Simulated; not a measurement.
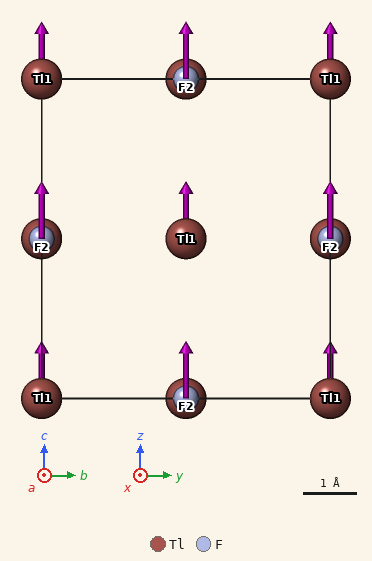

A scan of a crystal of TlF (Fmmm): the whole F sublattice is shifted rigidly, along Cartesian [0 0 1], all else fixed. The picture shows the reference cell. The purple arrows give the direction of positive displacement. The picture is a ball-and-stick view of the conventional cell (4 times the calculation's cell), seen along the a axis. Lengths and directions refer to the drawn axes.

These are results of an electronic-structure code, DFT PBEsol, scalar-relativistic, plane waves, PAW, not measurements. Set-up: plane-wave cutoff 420 eV; k-point mesh 8 × 8 × 8; occupations gaussian; smearing width 0.05 eV; no spin polarisation. Energies (free energies at the smearing named) are counted from the cell as listed in its source, which wasn't relaxed.

Input file:
```yaml
crystal:
  lattice:
    - [0.0, 2.7475, 3.04]
    - [2.59, 0.0, 3.04]
    - [2.59, 2.7475, 0.0]
  atoms:
    - { symbol: Tl, position: [0.0, 0.0, 0.0] }
    - { symbol: F, position: [0.5, 0.5, 0.5] }
basis:
  ecutwfc: 420
kpoints:
  mp_grid: { grid: [8, 8, 8] }
hamiltonian:
  xc: pbesol
scf:
  occupations: { method: gaussian, width: 0.05 }
output:
  forces: true
  stress: true
  eigenvalues: true
```

Command:
```bash
dft run input.yaml --threads 1 --pin off --max-ram 1228MiB --backend cpu --events-out ev --progress --plain --runs-dir out
```

Question: Give the energy at each point (the displacement: −0.5000, −0.3750, −0.2500, −0.1250, 0.0000, 0.0625, 0.1250, 0.1875, 0.2500, 0.3125, 0.3750, 0.4375, 0.5000 Å).

Answer:
```
displacement (Å)  ΔE (meV/cell)
         −0.5000          −28.0
         −0.3750          −24.8
         −0.2500          −13.8
         −0.1250           −3.9
          0.0000            0.0
          0.0625           −1.0
          0.1250           −3.9
          0.1875           −8.3
          0.2500          −13.8
          0.3125          −19.6
          0.3750          −24.8
          0.4375          −28.1
          0.5000          −28.0
```

Points that are alike by symmetry were computed once.

The lowest computed point lies at the displacement 0.4375 Å (−28.1 meV/cell). A local maximum lies at 0.00 Å (0.0 meV/cell). At the ends of the scan the energy is −28.0 meV/cell (−0.50 Å) and −28.0 meV/cell (0.50 Å). The curve is a double well: the distortion gains at least 28.1 meV/cell. The distortion takes the space group from Fmmm to Fmm2.

As a plot (hollow markers are points alike by symmetry):

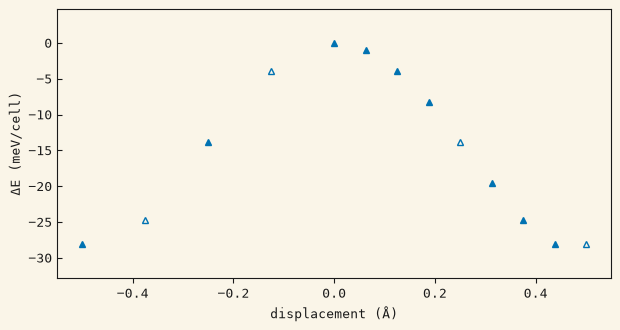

Timing: 9 of the runs behind this (PBEsol single point; inputs of 2 atoms) took 1.9 to 4.6 s of wall time each (median 3.7 s), on one thread (processor not recorded). The program was a development build.
